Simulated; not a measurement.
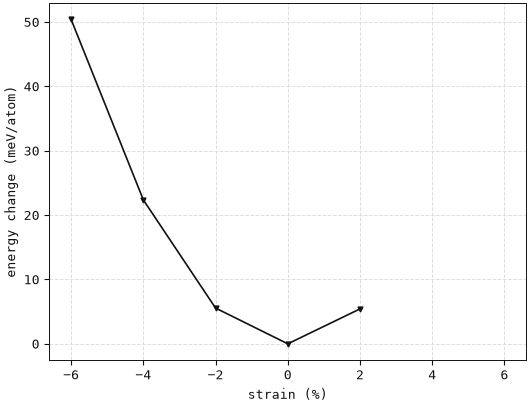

The plot gives the computed energy change against strain for AlGaN₂, space group P3m1 (No. 156).

Cell as given: a = 3.143 Å, b = 3.143 Å, c = 5.093 Å, α = 90.00°, β = 90.00°, γ = 120.00°; 4 atoms.

Method: energy, stress and cell of a relaxed crystal along a series of strains, atoms and what the cell freedom names relaxed within the symmetry; plane waves with PAW datasets, Γ-centred k mesh; energies extrapolated to zero smearing. Level: r2SCAN, no spin polarisation.

wave cutoff 500 eV; k mesh 12×12×6; occupations Gaussian; smearing width 0.02 eV; strain kind stretch along c with a and b held; cell freedom cell held, only c stretched.

The points at strain 4 % and 6 % are left out of the plot. What values does the calculation give there?

```tsv
strain (%)	energy change (meV/atom)
4	21.29
6	46.80
```

Timing: 7 timed runs behind this (inputs of 4 atoms) took 16 s to 3.1 min of wall time each (median 2 min), on one thread of Arm Neoverse V1 or Intel Xeon at 2.5 GHz (Skylake/Cascade Lake). The hosts were shared, and the program was a development build.
